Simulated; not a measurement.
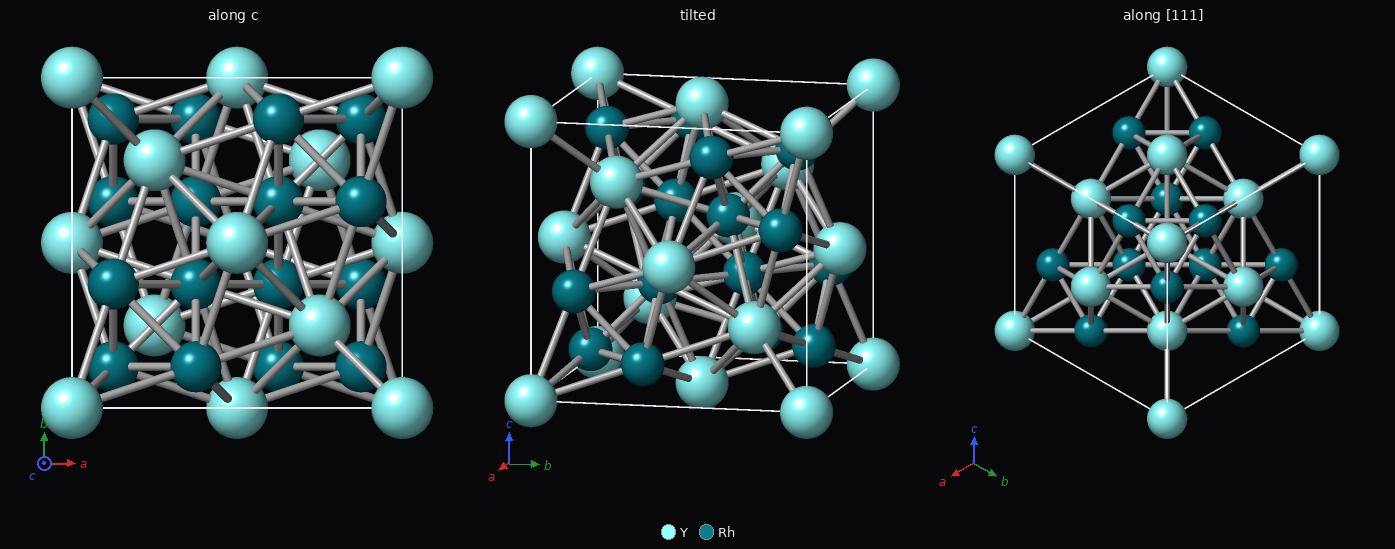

We look at a ball-and-stick model of the crystal along the c axis, slightly off an axis and along [111]. Thin lines show the conventional unit cell, with boundary atoms drawn in all their periodic places.

Cell parameters: a = 7.621 Å, b = 7.621 Å, c = 7.621 Å, α = 90.00°, β = 90.00°, γ = 90.00°.

Pairs joined by sticks: Rh–Rh up to 3.02 Å, Rh–Y up to 3.54 Å, Y–Y up to 3.62 Å (cut-off distances).

The composition is YRh2.

**State the lattice type.**

Face-centred cubic.

**What space-group symmetry does the structure have?**

Fd-3m (No. 227), with Y on 8a and Rh on 16d.

**What structure family is shown?**

Cubic Laves phase (C15, MgCu₂ type).

**To which atoms is each Rh bonded?**

Each Rh has six Y and six Rh (about 3.2 Å to Y, 2.7 Å to Rh).

**Describe the connectivity.**

The bonds build a three-dimensional framework.

Its origin is a structure as deposited in the Crystallography Open Database. The cell was then strained or its atoms displaced on purpose. The program was used for an electronic-structure calculation on it.

At this level of theory the cell isn't at rest (stretched, at -4 GPa), so its distances can differ from those at equilibrium, the more so the softer the solid.

Cost: the PBE single point behind this (6 atoms in its input) took 7 s of wall time on one thread of Arm Neoverse V2. Launch command: `dft run input.yaml --threads 1 --pin off --max-ram 2560MiB --backend cpu --events-out ev --progress --plain --runs-dir out`. The host was shared, so the time is rough. The program was a development build.
